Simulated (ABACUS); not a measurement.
## Run report: HfS$_{2}$, single-point calculation (part 2 of 2)

Continued. System: HfS$_{2}$ (P1, 3 atoms in the cell). Method: Kohn-Sham DFT of a periodic cell, PBE, PseudoDojo NC SR 0.4.1 PBE standard, no spin polarisation (ABACUS 3.10.1); cutoff 789.13 eV, 8×8×5 k-mesh, fermi-dirac of 0.05 eV. The structure derives from a Materials Project entry. It belongs to a series of runs on one base structure; here: atoms moved at random by about 0.05 A.

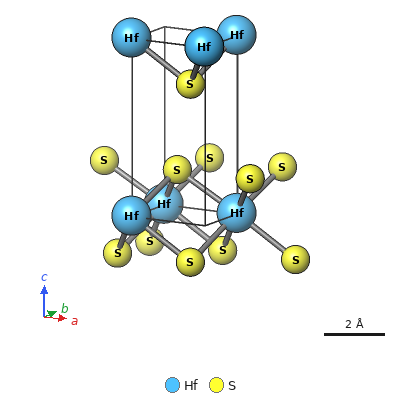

The input geometry (ball-and-stick view of the cell of the calculation, seen slightly off an axis; bonded neighbours outside the cell are drawn too).

## Log, continued
```
----------------------------------------------------------

 PW ALGORITHM --------------- ION=   1  ELEC=   2--------------------------------

 Density error is 0.0913472793941
                          Error Threshold = 0.000916534145515
----------------------------------------------------------
     Energy           Rydberg                 eV
----------------------------------------------------------
 E_KohnSham     -157.2941601757      -2140.0968405139
 E_Harris       -155.4975981316      -2115.6533599035
 E_Fermi        0.5376335089         7.3148791565
----------------------------------------------------------

 PW ALGORITHM --------------- ION=   1  ELEC=   3--------------------------------

 Density error is 0.00879302144938
                          Error Threshold = 0.000380613664142
----------------------------------------------------------
     Energy           Rydberg                 eV
----------------------------------------------------------
 E_KohnSham     -157.3163259226      -2140.3984209719
 E_Harris       -157.8531244210      -2147.7019392280
 E_Fermi        0.5371761620         7.3086566332
----------------------------------------------------------

 PW ALGORITHM --------------- ION=   1  ELEC=   4--------------------------------

 Density error is 0.000211742259564
                          Error Threshold = 3.66375893724e-05
----------------------------------------------------------
     Energy           Rydberg                 eV
----------------------------------------------------------
 E_KohnSham     -157.3179311368      -2140.4202610325
 E_Harris       -157.3098963907      -2140.3109427032
 E_Fermi        0.5380112827         7.3200190336
----------------------------------------------------------

 PW ALGORITHM --------------- ION=   1  ELEC=   5--------------------------------

 Density error is 4.49942049994e-05
                          Error Threshold = 8.82259414852e-07
----------------------------------------------------------
     Energy           Rydberg                 eV
----------------------------------------------------------
 E_KohnSham     -157.3179807691      -2140.4209363148
 E_Harris       -157.2665886599      -2139.7217107964
 E_Fermi        0.5386298739         7.3284353986
----------------------------------------------------------

 PW ALGORITHM --------------- ION=   1  ELEC=   6--------------------------------

 Density error is 3.2653162096e-06
                          Error Threshold = 1.87475854164e-07
----------------------------------------------------------
     Energy           Rydberg                 eV
----------------------------------------------------------
 E_KohnSham     -157.3179860041      -2140.4210075401
 E_Harris       -157.3046128955      -2140.2390570625
 E_Fermi        0.5388259637         7.3311033364
----------------------------------------------------------

 PW ALGORITHM --------------- ION=   1  ELEC=   7--------------------------------

 Density error is 5.54380853665e-07
                          Error Threshold = 1.36054842067e-08
----------------------------------------------------------
     Energy           Rydberg                 eV
----------------------------------------------------------
 E_KohnSham     -157.3179874142      -2140.4210267250
 E_Harris       -157.3220686694      -2140.4765550514
 E_Fermi        0.5389095011         7.3322399219
----------------------------------------------------------

 PW ALGORITHM --------------- ION=   1  ELEC=   8--------------------------------

 Density error is 1.38102620935e-07
                          Error Threshold = 2.3099202236e-09
----------------------------------------------------------
     Energy           Rydberg                 eV
----------------------------------------------------------
 E_KohnSham     -157.3179874393      -2140.4210270672
 E_Harris       -157.3205015951      -2140.4552339111
 E_Fermi        0.5389329748         7.3325592974
----------------------------------------------------------

 PW ALGORITHM --------------- ION=   1  ELEC=   9--------------------------------

 Density error is 1.21305465961e-09
                          Error Threshold = 5.75427587229e-10
----------------------------------------------------------
     Energy           Rydberg                 eV
----------------------------------------------------------
 E_KohnSham     -157.3179874633      -2140.4210273932
 E_KS(sigma->0) -157.3179874437      -2140.4210271262
 E_Harris       -157.3180691712      -2140.4221390865
 E_band         -16.3000620064       -221.7737210402
 E_one_elec     -58.0420643430       -789.7027987480
 E_Hartree      36.0714242917        490.7769053421
 E_xc           -41.2236360864       -560.8763430529
 E_Ewald        -94.1237112863       -1280.6187904005
 E_entropy(-TS) -0.0000000392        -0.0000005339
 E_descf        0.0000000000         0.0000000000
 E_exx          0.0000000000         0.0000000000
 E_Fermi        0.5389309758         7.3325320998
----------------------------------------------------------

 charge density convergence is achieved
 final etot is -2140.4210274 eV
 EFERMI = 7.3325320998 eV
The vacuum level is 12.535326513 eV

 STATE ENERGY(eV) AND OCCUPATIONS    NSPIN == 1
 1/162 kpoint (Cartesian) = 0.0000 0.0000 0.0000 (878 pws)
       1       -55.3096     0.00625000
       2       -23.9378     0.00625000
       3       -23.8437     0.00625000
       4       -23.8331     0.00625000
       5       -6.21807     0.00625000
       6       -4.57655     0.00625000
       7        2.17496     0.00625000
       8        4.06594     0.00625000
       9        4.09203     0.00625000
      10        6.67865     0.00624999
      11        6.69624     0.00624998
      12        6.76563     0.00624993
      13        8.80411    1.03266e-15
      14        8.85604    3.65486e-16
      15        9.40004    6.88157e-21
      16        11.9856    2.39733e-43

 2/162 kpoint (Cartesian) = 0.034344 0.019828 0.0000 (877 pws)
       1       -55.3087      0.0125000
       2       -23.9326      0.0125000
       3       -23.8645      0.0125000
       4       -23.8462      0.0125000
       5       -6.04590      0.0125000
       6       -4.59695      0.0125000
       7        2.39203      0.0125000
       8        3.85077      0.0125000
       9        4.17580      0.0125000
      10        5.71166      0.0125000
      11        6.38377      0.0125000
      12        6.71445      0.0124999
      13        8.74033    7.39475e-15
      14        9.34208    4.38700e-20
      15        9.66305    7.15027e-23
      16        11.7510    5.23545e-41

 3/162 kpoint (Cartesian) = 0.068688 0.039657 0.0000 (867 pws)
       1       -55.3066      0.0125000
       2       -23.9317      0.0125000
       3       -23.9179      0.0125000
       4       -23.8620      0.0125000
       5       -5.60733      0.0125000
       6       -4.63481      0.0125000
       7        2.90011      0.0125000
       8        3.54177      0.0125000
       9        4.20907      0.0125000
      10        4.37231      0.0125000
      11        5.84443      0.0125000
      12        6.31435      0.0125000
      13        8.42426    4.11431e-12
      14        10.0013    8.25224e-26
      15        10.2329    8.03141e-28
      16        12.1921    7.70996e-45

 4/162 kpoint (Cartesian) = 0.10303 0.059485 0.0000 (863 pws)
       1       -55.3044      0.0125000
       2       -23.9953      0.0125000
       3       -23.9063      0.0125000
       4       -23.8770      0.0125000
       5       -5.17494      0.0125000
       6       -4.59507      0.0125000
       7        2.44151      0.0125000
       8        3.76645      0.0125000
       9        3.99513      0.0125000
      10        4.38762      0.0125000
      11        5.44563      0.0125000
      12        5.64203      0.0125000
      13        8.13803    1.26014e-09
      14        10.5507    1.39407e-30
      15        10.7737    1.61161e-32
      16        12.6436    9.23859e-49

 5/162 kpoint (Cartesian) = 0.13738 0.079314 0.0000 (859 pws)
       1       -55.3035     0.00625000
       2       -24.0219     0.00625000
       3       -23.9011     0.00625000
       4       -23.8831     0.00625000
       5       -5.05144     0.00625000
       6       -4.49062     0.00625000
       7        1.98557     0.00625000
       8        3.96060     0.00625000
       9        4.33210     0.00625000
      10        4.37038     0.00625000
      11        4.93990     0.00625000
      12        5.59999     0.00625000
      13        8.03752    4.70387e-09
      14        10.8163    3.43585e-33
      15        10.8630    1.35118e-33
      16        12.8145    1.51376e-50

 6/162 kpoint (Cartesian) = 0.0000 0.039657 0.0000 (880 pws)
       1       -55.3087      0.0125000
       2       -23.9326      0.0125000
       3       -23.8645      0.0125000
       4       -23.8461      0.0125000
       5       -6.04624      0.0125000
       6       -4.59666      0.0125000
       7        2.39154      0.0125000
       8        3.85482      0.0125000
       9        4.16830      0.0125000
      10        5.71423      0.0125000
      11        6.38310      0.0125000
      12        6.71332      0.0124999
      13        8.75388    5.63932e-15
      14        9.32815    5.79696e-20
      15        9.66613    6.72287e-23
      16        11.7453    5.85977e-41

[... levels at 156 further k points ...]

------------------------------------------------------------------------------------------
 TOTAL-FORCE (eV/Angstrom)
------------------------------------------------------------------------------------------
                       Hf1        -0.0965151278         0.0982855400        -0.9418242927
                        S1        -0.0843124018         0.0096778047         0.3315824373
                        S2         0.1808275295        -0.1079633447         0.6102418554
------------------------------------------------------------------------------------------

----------------------------------------------------------------
 TOTAL-STRESS (KBAR)
----------------------------------------------------------------
         3.5665426509         0.8619189018        -8.7060234368
         0.8619189018         3.1784420528         3.9126413085
        -8.7060234368         3.9126413085         0.5818223794
----------------------------------------------------------------
 TOTAL-PRESSURE: 2.442269 KBAR

 --------------------------------------------
 !FINAL_ETOT_IS -2140.4210273931630582 eV
 --------------------------------------------
```

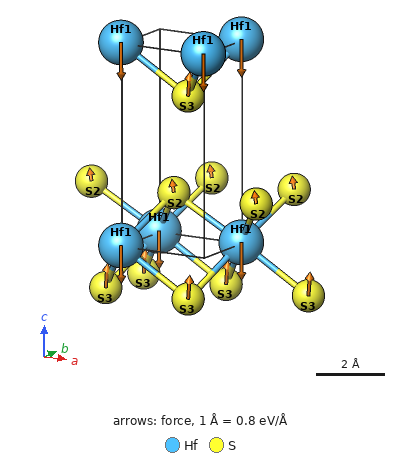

Forces on the atoms as orange arrows (ball-and-stick view of the cell of the calculation, seen slightly off an axis; bonded neighbours outside the cell are drawn too; atoms are numbered from 1 in the order of the input). The largest act on Hf1 (0.95 eV/Å); S3 (0.65 eV/Å); S2 (0.34 eV/Å). The geometry is not a stationary point of this energy.

The run was set up as follows.

## Input
```
INPUT_PARAMETERS
suffix              HfS2
calculation         scf
basis_type          pw
pseudo_dir          ./
symmetry            1
dft_functional      pbe
ecutwfc             58
pseudo_rcut         10
nspin               1
nbands              16
ks_solver           dav
smearing_method     fd
smearing_sigma      0.00367493
scf_thr             1e-08
scf_nmax            100
mixing_type         broyden
mixing_beta         0.7
cal_force           1
cal_stress          1
out_chg             1
out_pot             2
out_elf             1
```

## File STRU
```
ATOMIC_SPECIES
Hf 178.4900 Hf.upf
S 32.0600 S.upf

LATTICE_CONSTANT
1.8897261246

LATTICE_VECTORS
3.6396641800 0.0000000000 0.0000000000
-1.8198320900 3.1520416411 0.0000000000
0.0000000000 0.0000000000 6.0555624700

ATOMIC_POSITIONS
Direct

Hf
0.0
1
-0.0008010000 -0.0257780000 0.0074280000 1 1 1

S
0.0
2
0.3306800000 0.6486160000 0.2380870000 1 1 1
0.6533420000 0.3243540000 0.7557940000 1 1 1
```

## File KPT
```
K_POINTS
0
Gamma
8 8 5 0 0 0
```

Launch command:
```bash
OMP_NUM_THREADS=1 mpirun -np 4 abacus > log
```

## Key numbers

| quantity | value |
| --- | --- |
| outcome | converged |
| space group (tolerance 0.01 Å) | P1 (1) |
| electrons treated | 24 |
| free energy | −2140.4210 eV |
| Fermi energy | 7.333 eV |
| gap on the k-point mesh | 1.16 eV |
| pressure | 0.24 GPa |
| largest force (length of the vector) | 0.952 eV/Å |
| hardware | 4 threads of AMD EPYC (Zen 3), 24 GiB of memory available, shared host |

## Notes

Spin–orbit coupling is left out, which matters for Hf.
